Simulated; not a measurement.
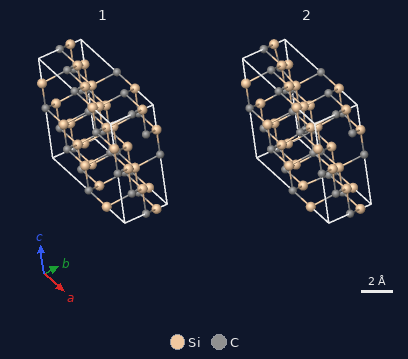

Two geometries of a defect cell of composition Si15C16, drawn at one scale. One is the start of a relaxation, the other its converged end. Style: ball-and-stick. Shown: the cell of the calculation (origin shifted), slightly off an axis.

Theory: DFT PBE, scalar-relativistic, plane waves, PAW. (plane-wave cutoff 420 eV; k-point mesh 2 × 2 × 2; occupations gaussian; smearing width 0.01 eV; mesh shifted by (0.5, 0.5, 0.5); collinear spin; atoms relaxed in a fixed cell; force threshold 0.025 eV/Å; at most 45 steps)

### Which of the two is the end point?

Structure 2 is the relaxed one. Case: Si vacancy (site d), charge +0, atoms relaxed at the host's cell. The largest moves, 0.18 Å, are those of C atoms. Largest moves by element: C 0.18 Å, Si 0.02 Å. The lattice vectors keep their values. Near-neighbour distances that change, for instance: C–Si 1.896 → 1.854 Å, C–Si 1.896 → 1.912 Å, C–Si 1.896 → 1.888 Å. Bond angles that change, for instance: C–Si–C 109.5° → 103.5°, Si–C–Si 109.5° → 114.6°, C–Si–C 109.5° → 112.0°. Over 3 geometry steps the energy falls by 0.620 eV per cell of the calculation. The largest force component goes from 0.92 to 0.0032 eV/Å. The run took 13 s on 4 threads of Intel(R) Xeon(R) 6975P-C (Granite Rapids) (shared host), peak memory 0.97 GiB.

Limits of the set-up: the k-point mesh is coarse for a cell with partly filled bands; the periodic images lie only 7.6 Å apart, so the values are limited by the cell's size.
